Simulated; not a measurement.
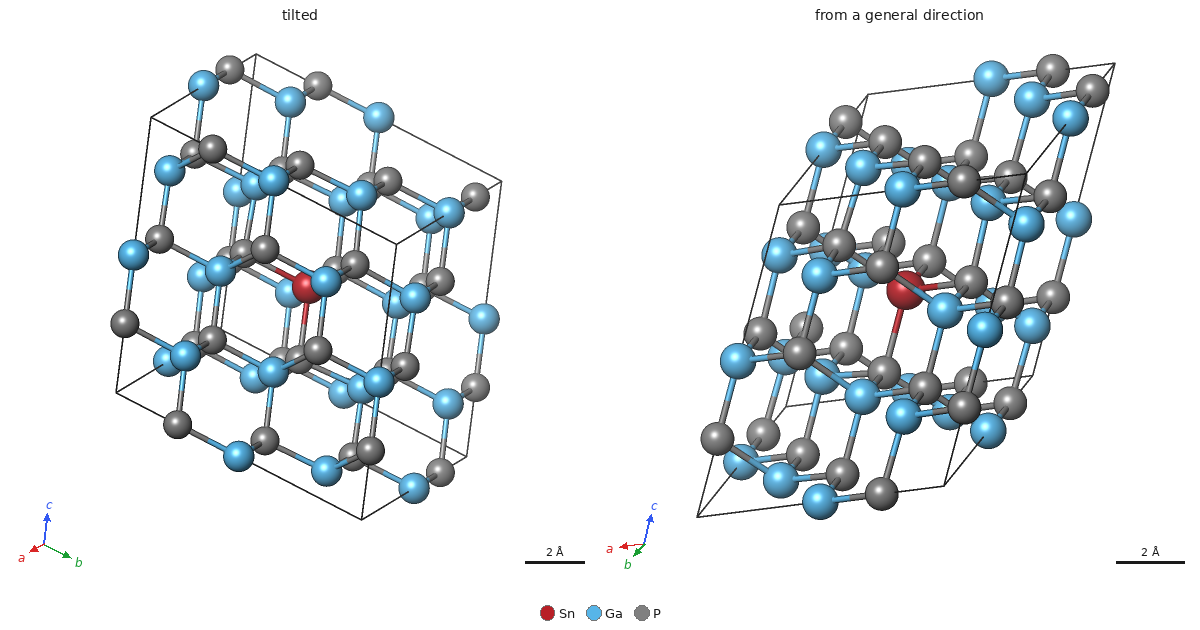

We look at a ball-and-stick model of the crystal slightly off an axis and from a general direction. Thin lines show the supercell, with boundary atoms drawn in all their periodic places. The host is GaP, in a cell of 32 sites, and the cell carries a charge of +1.

Q: Which defect is modelled here, and what are its neighbours?

A: Tin on a gallium site (a substitutional impurity). It is bonded to four P in a tetrahedral arrangement at about 2.5 Å.

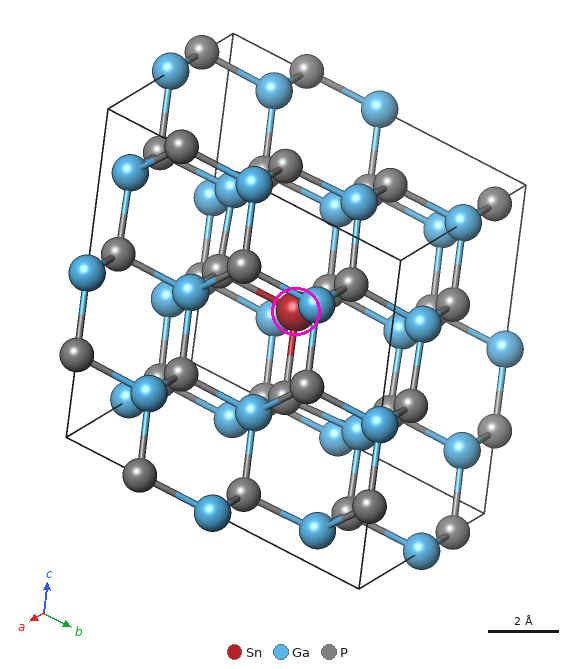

The same cell with a ring at the defect's site.

The atoms were relaxed in the host's cell with the program, DFT PBE, scalar-relativistic, plane waves, PAW.

The PBE relaxation behind this (32 atoms in its input) took 21 s of wall time on 8 threads of Arm Neoverse V1, with a peak memory of 1.5 GiB. The machine was shared, so the time is rough. The program was a development build.
